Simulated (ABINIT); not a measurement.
# YS: geometry relaxation (part 3 of 3)

Continued. System: YS (Fm-3m, 2 atoms in the cell). Method: Kohn-Sham DFT of a periodic cell, LDA, PseudoDojo NC SR LDA v0.4 stringent, no spin polarisation (ABINIT 10.8.3); cutoff 979.61 eV, 6×6×6 k-mesh, fermi-dirac of 0.05 eV. The structure derives from an entry of the Crystallography Open Database.

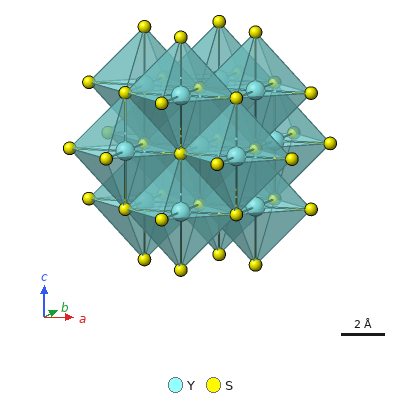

**Figure 1.** The input geometry (polyhedral view of the cell 4 times as large as that of the calculation, set on its symmetry axes, seen slightly off an axis; polyhedra are completed across the faces of the cell). An atom can appear more than once, as a periodic image.

Input
```
# Pseudopotentials
pp_dirpath "./"
pseudos "Y.upf, S.upf"

# Structure
acell 3.8801070404 3.8801070404 3.8801070404 Angstrom
rprim
     0.0000000000     0.7071067812     0.7071067812
     0.7071067812     0.0000000000     0.7071067812
     0.7071067812     0.7071067812     0.0000000000
ntypat 2
znucl 39 16
natom 2
typat 1 2
chkprim 0
chksymtnons 0
tolsym 1.0e-6
xred
            1/2            1/2            1/2
            0.0            0.0            0.0

# Plane-wave basis
ecut 36.0
ecutsm 0.5

# k points
kptopt 1
ngkpt 6 6 6
nshiftk 1
shiftk 0.0 0.0 0.0

# Exchange and correlation
ixc 7

# Bands and occupations
nband 13
occopt 3
tsmear 0.05 eV

# SCF cycle
nstep 80
tolvrs 1.0e-12

# Output
iomode 3
prteig 0
prtebands 0
prtwf 0
prtden 0

# Relaxation
ionmov 2
optcell 2
ntime 50
tolmxf 2.0e-5
dilatmx 1.08
```

Launch command:
```bash
abinit run.abi > log 2>&1
```

Results in brief

- outcome: converged
- space group (tolerance 0.01 Å): Fm-3m (225)
- electrons treated: 17
- free energy: −1417.1731 eV
- Fermi energy: 10.184 eV
- gap on the k-point mesh: none (metallic)
- pressure: 0.00 GPa
- final volume: 39.73 Å³
- largest force (length of the vector) at the end: under 0.001 eV/Å
- final cell: a = 3.830 Å, b = 3.830 Å, c = 3.830 Å, α = 60.00°, β = 60.00°, γ = 60.00°
- hardware: 1 thread of Intel Xeon @ 2.50GHz (Skylake/Cascade Lake), 32 GiB of memory available, shared host
- wall time: 2.4 min
- peak memory: 0.08 GiB

Remarks

The cell holds an odd number of electrons but the run has no spin polarisation.
